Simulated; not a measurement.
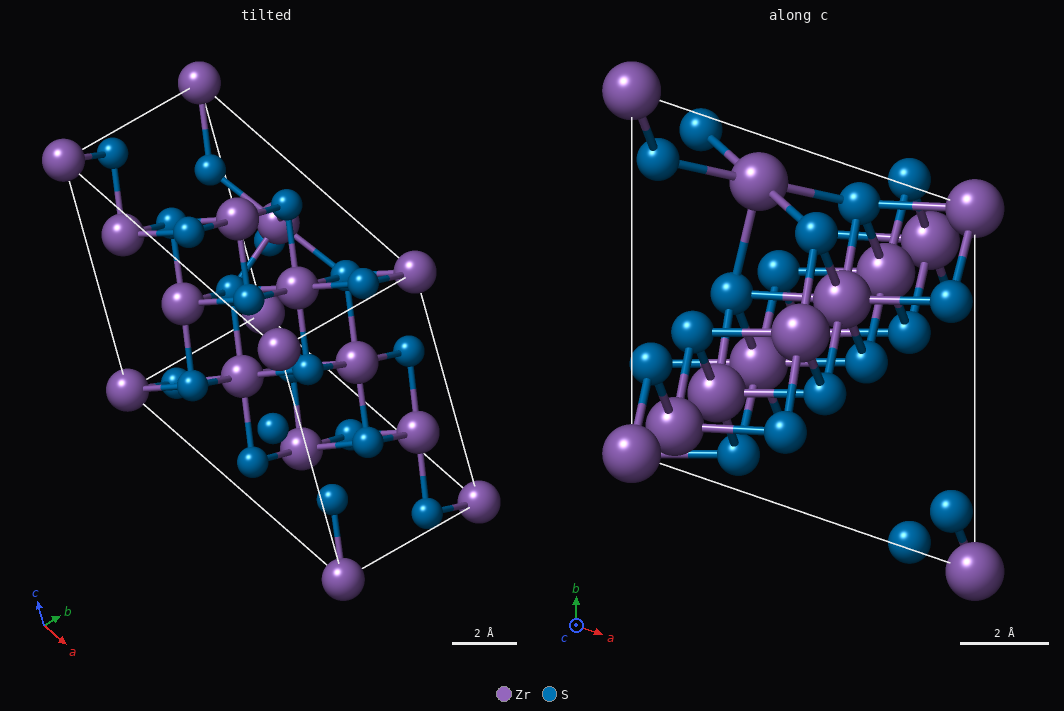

Drawn in the ball-and-stick manner and seen slightly off an axis and along the c axis. The edges of the simulation cell are marked.

The cell is given by a = 9.30 Å, b = 9.30 Å, c = 9.75 Å, α = 116.71°, β = 116.71°, γ = 93.27°.

The composition is Zr9S16.

Which atoms are bonded to Zr?

Each Zr has six S in a distorted octahedral arrangement at about 2.5 to 2.7 Å. Some metal-metal contacts may not be counted.

How do the bonded atoms link up through the crystal?

The bonds build a three-dimensional framework.

It goes back to a structure listed in the Materials Project, repeated into a supercell with a point defect put in. Later steps of the study changed the cell or its atoms. A calculation with the program used it as input.

Timing: the PBE path search behind this (25 atoms in its input) took 3.4 min of wall time on 4 threads of AMD EPYC 9R45 (Zen 5), with a peak memory of 2.8 GiB. The host was shared with other jobs. The program was a development build.
